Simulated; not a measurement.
Here is a crystal structure:

```cif
data_structure
_symmetry_space_group_name_H-M 'P 1'
_symmetry_Int_Tables_number 1
_cell_length_a 3.1733
_cell_length_b 3.1733
_cell_length_c 5.1700
_cell_angle_alpha 90.000
_cell_angle_beta 90.000
_cell_angle_gamma 120.000
_cell_volume 45.09
loop_
_atom_site_label
_atom_site_type_symbol
_atom_site_fract_x
_atom_site_fract_y
_atom_site_fract_z
_atom_site_occupancy
Ga1 Ga 0.33333 0.66667 0.99920 1
Ga2 Ga 0.66667 0.33333 0.49920 1
N1 N 0.33333 0.66667 0.37580 1
N2 N 0.66667 0.33333 0.87580 1
```

### What would you see if this were drawn?

The material is GaN. The lattice is primitive hexagonal and the space group P6_3mc (No. 186). Type of structure: wurtzite. In the cell are 2 Ga, 2 N, which makes 2 formula units. The polyhedra are GaN4 tetrahedra; they share corners. Each Ga atom is coordinated by four N in a tetrahedral arrangement at 1.94 to 1.95 Å. N is coordinated by four Ga in a tetrahedral arrangement at 1.94 to 1.95 Å. The bonds build a three-dimensional framework.

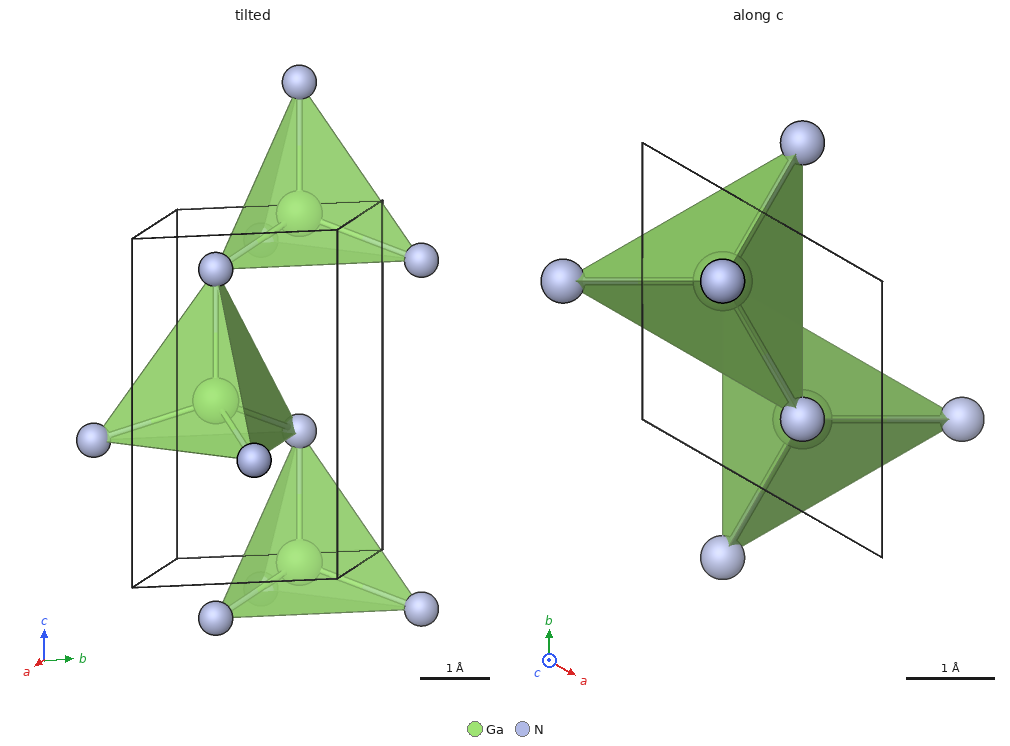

This polyhedral model is shown slightly off an axis and along the c axis. The frame is the conventional unit cell; atoms at its boundary are shown with their periodic copies. Some neighbours outside the box are added. Colours: gallium green, nitrogen light blue.

Its origin is a structure as deposited in the Crystallography Open Database. It was relaxed with DFT PBE, scalar-relativistic, plane waves, PAW under a constraint or pressure on the cell, so some stress remains.

At this level of theory the cell isn't at rest (compressed, at 8 GPa), so its distances can differ from those at equilibrium, the more so the softer the solid.

The PBE cell relaxation behind this (4 atoms in its input) took 19 s of wall time on one thread of AMD EPYC 9R45 (Zen 5), with a peak memory of 0.45 GiB. Command: `dft run input.yaml --threads 1 --pin off --max-ram 3072MiB --backend cpu --events-out ev --progress --plain --runs-dir out`. The host was shared, and the program was a development build.
